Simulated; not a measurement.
Consider FeNi₃.

Space group Pm-3m; spin-polarised. Net moment 4.8 μB in the 4-atom cell of the calculation; not all magnetic orders were tried.

The calculation's input:

```
crystal:
  lattice:
    - [3.545, 0.0, 0.0]
    - [0.0, 3.545, 0.0]
    - [0.0, 0.0, 3.545]
  atoms:
    - { symbol: Fe, position: [0.0, 0.0, 0.0], spin: 4.0 }
    - { symbol: Ni, position: [0.0, 0.5, 0.5], spin: 2.0 }
    - { symbol: Ni, position: [0.5, 0.0, 0.5], spin: 2.0 }
    - { symbol: Ni, position: [0.5, 0.5, 0.0], spin: 2.0 }
magnetization:
  spin_polarized: true
basis:
  ecutwfc: 420
  fft_grid_basis: typed
kpoints:
  mp_grid: { grid: [10, 10, 10] }
hamiltonian:
  xc: pbe
  pseudopotentials: { kind: paw }
scf:
  occupations: { method: gaussian, width: 0.05 }
output:
  forces: true
  stress: true
  eigenvalues: true
  bader: true
  write_density: true
  volumetric_format: npy
  populations: true
  elf: true
```

Command:

```sh
dft run input.yaml --threads 2 --pin off --max-ram 4096MiB --backend cpu --events-out ev --progress --plain --runs-dir out
```

The picture shows the conventional cell (a = 3.54 Å, b = 3.54 Å, c = 3.54 Å, α = 90.00°, β = 90.00°, γ = 90.00°).

Level of theory: DFT PBE, scalar-relativistic, plane waves, PAW.

> How does the converged density differ from a superposition of free atoms?

Fe–Ni (2.51 Å): Δρ is +0.011 e/Å³ at the midpoint. Ni–Ni (2.51 Å): Δρ is +0.008 e/Å³ at the midpoint. Over the whole cell, outside the masked cores, the largest gain, 0.019 e/Å³, lies 1.5 Å from an iron nucleus and 1.5 Å from a nickel one, and the largest loss lies at the edge of the masked core of Fe. The rearranged charge, half the integral of |Δρ|, is about 0.07 e an atom. Bader charges: Fe +0.41 and Ni −0.14 e. Among metals such charges hang on how the charge between the atoms is shared out.

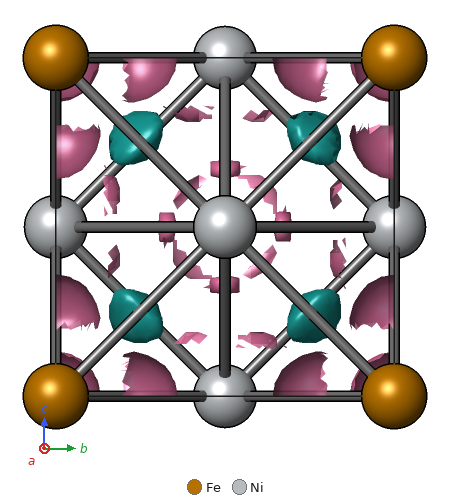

Computed deformation density: teal surfaces at +0.015 and pink ones at −0.015 e/Å³, in the conventional cell seen along the a axis (the regions close to the nuclei are left out).

Cores are masked to 0.9 Å (Fe) and 0.8 Å (Ni).

The plotted fields are those of the smooth pseudo-waves, so they aren't physical inside the PAW spheres.

Cost: the run behind this (4 atoms in its input) took 41 s of wall time on 2 threads of Arm Neoverse N1, with a peak memory of 0.54 GiB. The host was shared, and the program was a development build.
